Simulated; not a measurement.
## Run report: Ta12HN, geometry relaxation (part 3 of 3)

The same run, continued: Ta12HN (slab, 14 atoms in the cell); DFT PBE+D3(BJ), scalar-relativistic, plane waves, PAW, no spin polarisation; cutoff 420 eV, 6×6×1 k-mesh, Gaussian smearing of 0.1 eV. The structure derives from an entry of the Crystallography Open Database. The input holds or restrains some coordinates. It belongs to a series of runs on one base structure; here: NH put at a top Ta site.

Geometry of the input (Å; fractional positions):
```
5.6897  0.0000  0.0000
-1.8966  5.3643  0.0000
0.0000  0.0000  24.6456
Ta 0.2500  0.2500  0.3449
Ta 0.2500  0.7500  0.3449
Ta 0.7500  0.2500  0.3449
Ta 0.7500  0.7500  0.3449
Ta 0.5000  0.5000  0.4373
Ta 0.5000  0.0000  0.4373
Ta 0.0000  0.5000  0.4373
Ta 0.0000  0.0000  0.4373
Ta 0.7500  0.7500  0.5295
Ta 0.7500  0.2500  0.5295
Ta 0.2500  0.7500  0.5295
Ta 0.2500  0.2500  0.5295
N  0.2500  0.2500  0.6277
H  0.2681  0.2253  0.6683
```

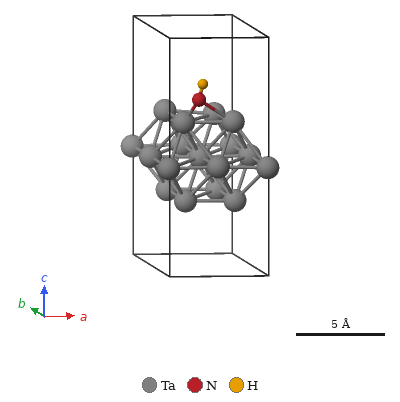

*The geometry at step 11 of the log (ball-and-stick view of the cell of the calculation, with the vacuum cut short, seen slightly off an axis).*

Output, continued:
```
  k-point 19: bands = ["-64.8447", "-64.8340", "-64.7741", "-64.7723", "-64.7625", "-64.7614", "-64.7479", "-64.7355", "-64.4537", "-64.3956", "-64.3921", "-64.3482", "-31.6794", "-31.6534", "-31.6252", "-31.6229", "-31.6092", "-31.5789", "-31.4523", "-31.4470", "-31.4214", "-31.4137", "-31.3959", "-31.3627", "-31.3505", "-31.3358", "-31.3073", "-31.3057", "-31.3027", "-31.2891", "-31.2838", "-31.2832", "-31.2464", "-31.2446", "-31.1922", "-31.1780", "-31.0326", "-30.9850", "-30.9814", "-30.9338", "-30.8569", "-30.8296", "-30.8175", "-30.7749", "-30.7568", "-30.7512", "-30.7337", "-30.7014", "-13.1486", "-4.7244", "-2.5969", "-2.2860", "-1.7792", "-1.7783", "-0.9743", "-0.9036", "-0.7148", "-0.7001", "-0.2342", "0.0115", "0.1831", "0.2099", "1.0071", "1.0191", "1.0225", "1.0560", "1.1420", "1.1509", "1.3239", "1.3890", "1.5435", "1.5610", "1.7525", "1.7841", "1.8038", "2.3018", "2.4096", "2.4223", "2.5368", "2.6384", "2.6421", "2.7108", "2.7209", "2.7886", "2.9729", "3.1299", "3.5537", "3.5915", "3.6218", "3.6477", "4.2574", "4.3607", "4.5763", "4.5969", "4.6866", "4.7571", "4.7778", "4.9364"]
--- Relaxed structure (22 steps of the walk, 22 accepted, 0 SCFs on fresh bases) ---
  F+E_penalty+E_count = -119586.06105859 eV   max|allowed force component| = 2.436e-2 eV/Å
  atoms:
    - { symbol: Ta, position: [0.25, 0.25000000000000006, 0.34488892230000007] }
    - { symbol: Ta, position: [0.25, 0.7500000000000002, 0.34488892230000007] }
    - { symbol: Ta, position: [0.75, 0.25000000000000006, 0.34488892230000007] }
    - { symbol: Ta, position: [0.7500000000000001, 0.7500000000000002, 0.34488892230000007] }
    - { symbol: Ta, position: [0.5001233758742855, 0.5000245503583736, 0.43701041057746803] }
    - { symbol: Ta, position: [0.5000504986806543, 2.569735017592381e-5, 0.43750897235092834] }
    - { symbol: Ta, position: [9.102927122384141e-5, 0.5000156536492517, 0.43564631174403945] }
    - { symbol: Ta, position: [5.2445739036027955e-5, -3.0822298700386275e-5, 0.43700269134999786] }
    - { symbol: Ta, position: [0.742345975862126, 0.7579932517762619, 0.5291114174885299] }
    - { symbol: Ta, position: [0.7624439274765196, 0.2622764028526712, 0.5304822975504768] }
    - { symbol: Ta, position: [0.23792738111200606, 0.7376538652248271, 0.5304809736030771] }
    - { symbol: Ta, position: [0.2577813299096987, 0.2421348326458389, 0.5289548926385941] }
    - { symbol: N, position: [0.5012324285670408, -0.001064765779765343, 0.5789337309232747] }
    - { symbol: H, position: [0.5006490428243265, -0.0005102996366405377, 0.6205311373578496] }
```

Trajectory as extended XYZ (Å, eV, eV/Å), 7 of the 22 frames kept, from step=1 to step=22:
```
14
Lattice="5.6897 0.0000 0.0000 -1.8966 5.3643 0.0000 0.0000 0.0000 24.6456" Properties=species:S:1:pos:R:3:forces:R:3 step=1 energy=-119581.66103
Ta    0.9483    1.3411    8.5000    0.0014   0.0000  -0.0778
Ta    0.0000    4.0232    8.5000   -0.0013  -0.0052   0.0610
Ta    3.7931    1.3411    8.5000    0.0041   0.0022   0.0611
Ta    2.8448    4.0232    8.5000   -0.0058   0.0050   0.0878
Ta    1.8966    2.6821   10.7777    0.1263   0.1813  -0.2163
Ta    2.8448    0.0000   10.7777   -0.0351   0.0236   0.0390
Ta   -0.9483    2.6821   10.7777    0.0265  -0.0202   0.0118
Ta    0.0000    0.0000   10.7777   -0.1305  -0.1813  -0.2121
Ta    2.8448    4.0232   13.0506    0.0120  -0.0092  -0.1709
Ta    3.7931    1.3411   13.0506   -0.0514  -0.0003   0.2541
Ta    0.0000    4.0232   13.0506   -0.0108   0.0539   0.2511
Ta    0.9483    1.3411   13.0506    0.0104   0.0044   4.7441
N     0.9483    1.3411   15.4706   -0.0310   0.0167  -5.1598
H     1.0980    1.2085   16.4706    0.0854  -0.0708   0.3277
14
Lattice="5.6897 0.0000 0.0000 -1.8966 5.3643 0.0000 0.0000 0.0000 24.6456" Properties=species:S:1:pos:R:3:forces:R:3 step=5 energy=-119583.89180
Ta    0.9483    1.3411    8.5000    0.0000   0.0026  -0.0932
Ta    0.0000    4.0232    8.5000   -0.0033  -0.0130   0.0779
Ta    3.7931    1.3411    8.5000    0.0108   0.0067   0.0782
Ta    2.8448    4.0232    8.5000   -0.0090   0.0076  -0.3263
Ta    1.9133    2.7065   10.7308   -0.0590  -0.0608   0.0499
Ta    2.8261    0.0136   10.7817    0.1768  -0.1235  -0.0708
Ta   -0.9303    2.6698   10.7809   -0.2011   0.1412  -0.0837
Ta   -0.0172   -0.0234   10.7312    0.0379   0.0758   0.0523
Ta    2.8381    4.0281   12.9721   -0.0320   0.0160  -0.0307
Ta    3.7880    1.3468   13.0490    0.0068   0.0143   0.0458
Ta   -0.0063    4.0277   13.0491   -0.0053  -0.0006   0.0475
Ta    0.9469    1.3423   13.1039   -0.0716   0.0726   0.0873
N     1.0187    1.2728   14.9507    0.2039  -0.1829   0.2172
H     1.1055    1.1943   15.9641   -0.0548   0.0441  -0.0517
14
Lattice="5.6897 0.0000 0.0000 -1.8966 5.3643 0.0000 0.0000 0.0000 24.6456" Properties=species:S:1:pos:R:3:forces:R:3 step=8 energy=-119584.19116
Ta    0.9483    1.3411    8.5000   -0.0315   0.0408  -0.0299
Ta    0.0000    4.0232    8.5000   -0.0935   0.0078   0.1051
Ta    3.7931    1.3411    8.5000   -0.0297   0.0829   0.0968
Ta    2.8448    4.0232    8.5000   -0.0641   0.0591  -0.2595
Ta    1.8764    2.7151   10.7350   -0.0063   0.0259   0.0327
Ta    2.8175    0.0234   10.7946   -0.0640   0.0542   0.0099
Ta   -0.9750    2.7059   10.7823    0.0224  -0.0278  -0.0132
Ta   -0.0340    0.0135   10.7397   -0.0182   0.0128   0.0369
Ta    2.7602    4.0812   12.9618   -0.1066   0.0478  -0.0185
Ta    3.7502    1.4060   13.0796    0.0075   0.0402   0.1090
Ta   -0.0717    4.0621   13.0862   -0.0367   0.0238   0.1705
Ta    0.9049    1.3875   13.1320   -0.2309   0.2051   0.2744
N     1.3402    0.9760   14.9076    0.6096  -0.5237  -0.5847
H     1.5208    0.8014   15.8928    0.0430  -0.0497   0.0741
14
Lattice="5.6897 0.0000 0.0000 -1.8966 5.3643 0.0000 0.0000 0.0000 24.6456" Properties=species:S:1:pos:R:3:forces:R:3 step=11 energy=-119585.09696
Ta    0.9483    1.3411    8.5000   -0.0966   0.0880   0.0932
Ta    0.0000    4.0232    8.5000   -0.1480   0.0914   0.1450
Ta    3.7931    1.3411    8.5000   -0.0995   0.0945   0.1076
Ta    2.8448    4.0232    8.5000   -0.0649   0.0729  -0.1423
Ta    1.8493    2.7350   10.7392   -0.0216  -0.0026   0.1098
Ta    2.7915    0.0446   10.8154   -0.1099   0.0934   0.0257
Ta   -1.0072    2.7301   10.8022    0.0637  -0.0617   0.0609
Ta   -0.0590    0.0378   10.7489    0.0006   0.0470   0.1000
Ta    2.6966    4.1149   12.9540    0.0290  -0.0796  -0.0656
Ta    3.6987    1.4399   13.1407   -0.2255  -0.0961   0.1318
Ta   -0.1287    4.1203   13.1668   -0.0491   0.3484   0.2240
Ta    0.8479    1.4472   13.1098   -0.4301   0.3957   0.1796
N     1.7079    0.6630   14.6528    1.1220  -1.0195  -1.0077
H     1.9172    0.4632   15.6288    0.0318   0.0272   0.0379
14
Lattice="5.6897 0.0000 0.0000 -1.8966 5.3643 0.0000 0.0000 0.0000 24.6456" Properties=species:S:1:pos:R:3:forces:R:3 step=15 energy=-119585.99511
Ta    0.9483    1.3411    8.5000   -0.0787   0.0338   0.1954
Ta    0.0000    4.0232    8.5000   -0.0430   0.0854  -0.0201
Ta    3.7931    1.3411    8.5000   -0.1062  -0.0297  -0.0246
Ta    2.8448    4.0232    8.5000    0.0214  -0.0319   0.0133
Ta    1.8723    2.7091   10.7634   -0.0425  -0.0549  -0.0872
Ta    2.8006    0.0203   10.7927    0.0967  -0.0174  -0.0325
Ta   -0.9725    2.6926   10.7910   -0.0846   0.0503  -0.1111
Ta   -0.0420    0.0052   10.7666    0.0377   0.0426  -0.0549
Ta    2.7559    4.0592   12.9520    0.0063   0.0669   0.1494
Ta    3.7297    1.3953   13.1011    0.0268  -0.0109   0.0434
Ta   -0.0913    4.0514   13.1065   -0.0182  -0.0447  -0.0477
Ta    0.8833    1.3883   13.0612   -0.0968   0.0185  -0.1277
N     2.3141    0.3507   14.3161    0.2073  -0.0769   0.3836
H     2.2939    0.3611   15.3471    0.0704  -0.0295  -0.2797
14
Lattice="5.6897 0.0000 0.0000 -1.8966 5.3643 0.0000 0.0000 0.0000 24.6456" Properties=species:S:1:pos:R:3:forces:R:3 step=19 energy=-119586.05999
Ta    0.9483    1.3411    8.5000    0.0416  -0.0285   0.1598
Ta    0.0000    4.0232    8.5000    0.0465   0.0869  -0.1473
Ta    3.7931    1.3411    8.5000   -0.0652  -0.0708  -0.1474
Ta    2.8448    4.0232    8.5000   -0.0260   0.0193   0.1568
Ta    1.8937    2.6840   10.7745    0.0212   0.0149  -0.0296
Ta    2.8431    0.0016   10.7792   -0.0154   0.0097   0.0738
Ta   -0.9508    2.6844   10.7395   -0.0047   0.0030   0.0411
Ta   -0.0024    0.0026   10.7745   -0.0046  -0.0241  -0.0303
Ta    2.7813    4.0693   13.0338   -0.0058  -0.0006  -0.0022
Ta    3.8313    1.4100   13.0800   -0.0090  -0.0096  -0.0203
Ta   -0.0515    3.9653   13.0803    0.0069   0.0120  -0.0242
Ta    0.9957    1.3085   13.0485   -0.0029  -0.0011  -0.0177
N     2.7682    0.0550   14.2767    0.0139  -0.0087  -0.0396
H     2.7659    0.0567   15.3009    0.0035  -0.0021   0.0271
14
Lattice="5.6897 0.0000 0.0000 -1.8966 5.3643 0.0000 0.0000 0.0000 24.6456" Properties=species:S:1:pos:R:3:forces:R:3 step=22 energy=-119586.06106
Ta    0.9483    1.3411    8.5000    0.0368  -0.0249   0.1310
Ta    0.0000    4.0232    8.5000    0.0621   0.0851  -0.1485
Ta    3.7931    1.3411    8.5000   -0.0592  -0.0850  -0.1481
Ta    2.8448    4.0232    8.5000   -0.0370   0.0270   0.1331
Ta    1.8972    2.6823   10.7704   -0.0051   0.0003   0.0052
Ta    2.8451    0.0001   10.7827    0.0034  -0.0024  -0.0094
Ta   -0.9478    2.6822   10.7368    0.0024  -0.0030   0.0180
Ta    0.0004   -0.0002   10.7702   -0.0019   0.0040   0.0042
Ta    2.7861    4.0661   13.0403    0.0244  -0.0205  -0.0169
Ta    3.8406    1.4069   13.0741   -0.0228  -0.0127   0.0110
Ta   -0.0453    3.9570   13.0740    0.0045   0.0241   0.0117
Ta    1.0075    1.2989   13.0364   -0.0053   0.0076   0.0015
N     2.8539   -0.0057   14.2682   -0.0098   0.0058   0.0170
H     2.8495   -0.0027   15.2934    0.0076  -0.0053  -0.0096
```

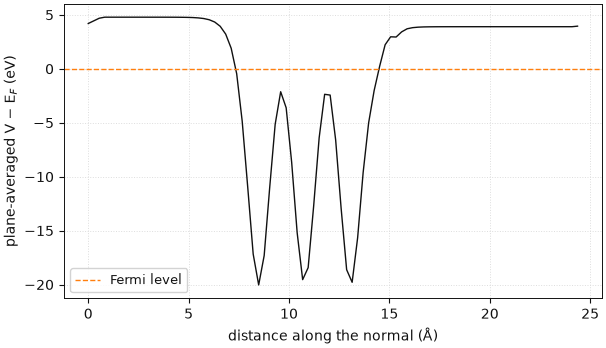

*Plane average of the electrostatic potential energy of an electron across the cell, from the Fermi level.*

The vacuum level lies 3.90 eV above the Fermi level on the upper side and 4.78 eV on the lower.

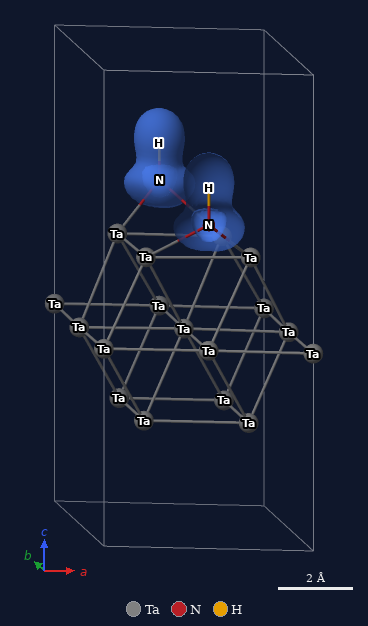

*Isosurface of the ELF at 0.7 (blue), seen slightly off an axis. Core shells and regions of very low density are left out. Sticks mark near contacts.*

Along the contacts the grid gives the following. Ta–N (2.10 Å): the ELF is about 0.25 at the midpoint (a polar contact without a shared pair, in a metal). The fields are those of the smooth PAW valence density.

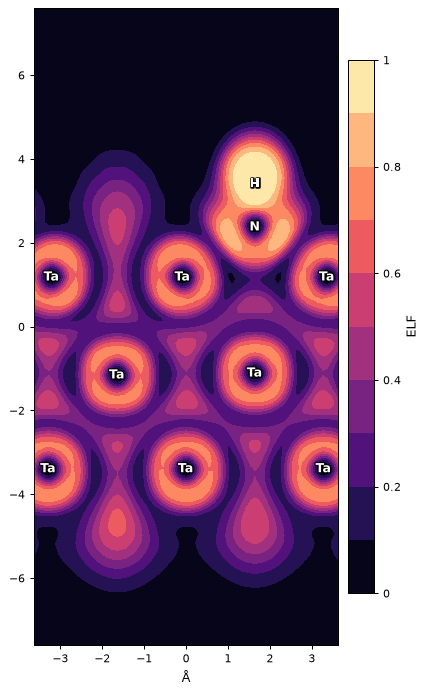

*ELF on the (11̄0) plane of the calculation cell, a cut from vacuum to vacuum.*

Atoms in the plane: Ta, N and H. Ta–N (2.10 Å): the ELF is about 0.25 at the midpoint (no shared pair; the contact is polar). Ta–Ta (2.77 Å): the ELF is about 0.35 at the midpoint (no shared electron pair). Ta–Ta (2.81 Å): the ELF is about 0.30 at the midpoint; no localised pair between them. The strong features right at Ta lie inside the PAW spheres (semicore, d or f shells) and say nothing about bonding.

Summary:

- outcome: converged under the restraints of the input
- electrons treated: 162
- free energy: −119586.0611 eV
- work function, top face: 3.90 eV
- work function, bottom face: 4.78 eV
- Fermi energy: 2.605 eV
- gap on the k-point mesh: none (metallic)
- final volume: 752.21 Å³
- work function (upper face): 3.90 eV
- largest force (length of the vector) at the end, held atoms and coordinates included: 0.182 eV/Å
- wall time: 8.6 min (CPU time 33 min)
- peak memory: 2.4 GiB

Notes:

Warnings of the run: the exchange-correlation potential is rough where the density is thin. Spin–orbit coupling is left out, which matters for Ta.

Hardware: 4 threads of Intel Xeon 6975P-C (Granite Rapids). The host was shared with other jobs. The program was a development build.
